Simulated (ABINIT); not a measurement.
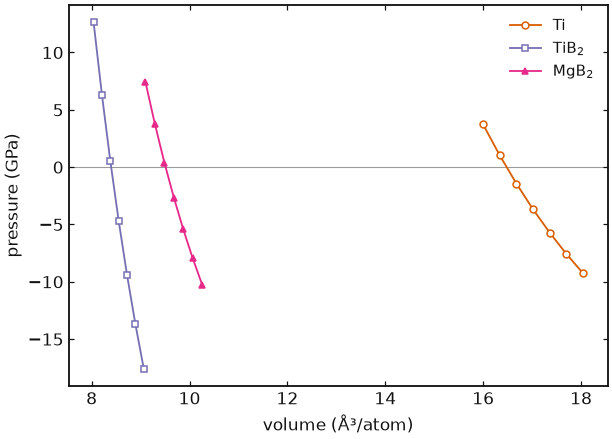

The plot gives the computed pressure against volume, with one curve for each compound, for MgB₂, Ti and TiB₂ (all in space group P6/mmm (No. 191)).

Method: plane-wave DFT, no spin polarisation; energies at scaled volumes of the given cell, shape and fractions fixed, counted from the fit's minimum, third-order Birch-Murnaghan fit (ABINIT 10.8.3). Level: PBEsol.

| setting | value |
| --- | --- |
| occupations | Fermi–Dirac |
| smearing width | 0.05 eV |
| potentials | PseudoDojo NC SR PBEsol v0.4.1 standard |
| wave cutoff | 1143 eV |

Settings that differ: Ti: k mesh 7×7×9; TiB2: k mesh 10×10×8; MgB2: k mesh 10×10×8.

### Order the curves by fitted equilibrium volume, smallest first.

TiB₂ 8.398, MgB₂ 9.512, Ti 16.478 Å³/atom.

### Order the curves by fitted bulk modulus, smallest first.

Ti 120.2, MgB₂ 155.3, TiB₂ 266.5 GPa.

Note: pressures at fixed basis lie under the slope of the energies; the atomic fractions, and in a volume scan the shape, are frozen while scaling, which makes layered, chain and framework solids too stiff.

Run times: 3 timed runs behind this (PBEsol equation of state; inputs of 3 atoms) needed 5.1 to 26 min of wall time each, on one thread of Arm Neoverse V1 or Arm Neoverse V2. Launch command: `abinit run.abi > log 2>&1`. The hosts were shared, so the times are rough.
